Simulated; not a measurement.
The structure in question:

```
Li Sb
1.0
     6.41389    0.00000    0.00000
     0.00000    6.41389    0.00000
     0.00000    0.00000    6.41389
Li Sb
12 4
Direct
  0.50000 0.00000 0.00000
  0.25000 0.75000 0.75000
  0.25000 0.25000 0.75000
  0.50000 0.50000 0.50000
  0.25000 0.25000 0.25000
  0.25000 0.75000 0.25000
  0.00000 0.00000 0.50000
  0.75000 0.75000 0.25000
  0.75000 0.25000 0.25000
  0.00000 0.50000 0.00000
  0.75000 0.25000 0.75000
  0.75000 0.75000 0.75000
  0.00000 0.00000 0.00000
  0.00000 0.50000 0.50000
  0.50000 0.00000 0.50000
  0.50000 0.50000 0.00000
```

### Work out the structure from the coordinates.

It has the composition Li₃Sb. The atoms follow space group Fm-3m (No. 225); the Bravais lattice is face-centred cubic. Type of structure: D0₃ (BiF₃ or Fe₃Al type). With Z = 4, the cell contains 12 Li, 4 Sb. The Sb atoms are each bonded to 14 Li at 2.78 to 3.21 Å. The bonds build a three-dimensional framework.

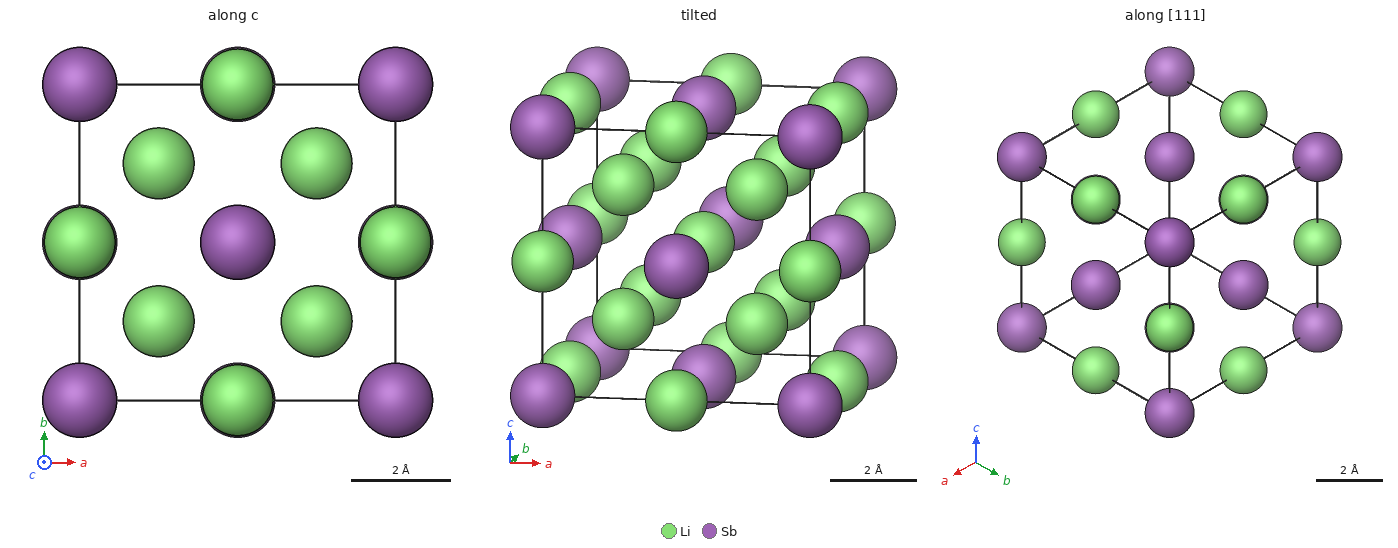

Crystal structure, spheres-only style, seen along the c axis, slightly off an axis and along [111]. One conventional unit cell is framed, with atoms on its boundary repeated. Colours: lithium green, antimony purple.

The initial geometry was a structure based on an entry of the Crystallography Open Database. The cell was then strained or its atoms displaced on purpose. It was run through an electronic-structure code as a DFT input.

Timing: the PBE single point behind this (4 atoms in its input) took 2.5 s of wall time on one thread of Arm Neoverse V1, with a peak memory of 0.33 GiB. Command: `dft run input.yaml --threads 1 --pin off --max-ram 2560MiB --backend cpu --events-out ev --progress --plain --runs-dir out`. The host was shared with other jobs. The program was a development build.
